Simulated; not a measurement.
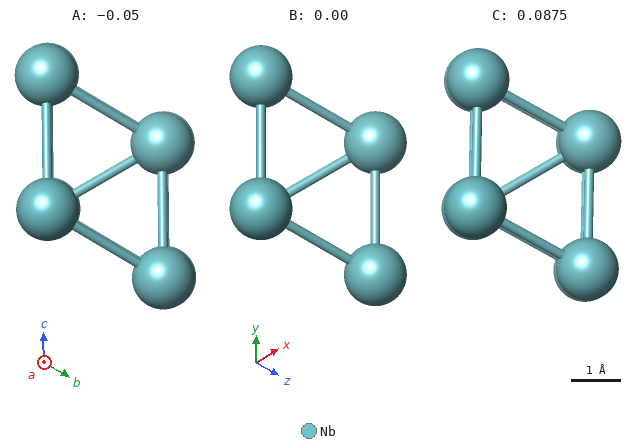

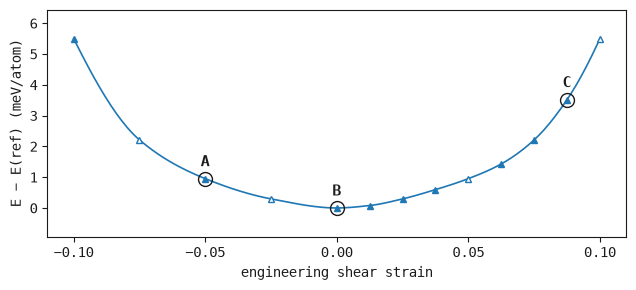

A crystal of Nb (Im-3m): the cell is strained in shear in the yz plane, with the atoms kept at their fractional coordinates. x, y and z are the Cartesian axes of the input. The lettered frames are marked on the plot. Hollow markers are points alike by symmetry, not computed again. The picture is a ball-and-stick view of the cell of the calculation, seen along the a axis.

Level of theory: DFT PBEsol, scalar-relativistic, plane waves, PAW. Set-up: plane-wave cutoff 420 eV; k-point mesh 20 × 20 × 20; occupations gaussian; smearing width 0.15 eV; no spin polarisation. Energies (free energies at the smearing named) are counted from the cell as listed in its source, which wasn't relaxed.

Read off the main features of the energy profile.

Answer. Of the computed points the lowest is at the strain 0.00, 0.00 meV/atom. The end points stand at 5.50 meV/atom (−0.10) and 5.50 meV/atom (0.10). The unrelaxed reference is under a pressure of −8.5 GPa. The distortion takes the space group from Im-3m to Fmmm. At the strain −0.10 the cell of the drawing goes a 2.882 → 2.787 Å, b 2.882 → 2.979 Å, c 2.882 → 2.979 Å, α 109.5° → 112.1°.

Run times: 9 of the runs behind this (PBEsol single point) took 3 to 17 s of wall time each (median 12 s), on one thread of Arm Neoverse V1. Launch command: `dft run input.yaml --threads 1 --pin off --max-ram 2560MiB --backend cpu --events-out ev --progress --plain --runs-dir out`. The hosts were shared with other jobs. The program was a development build.
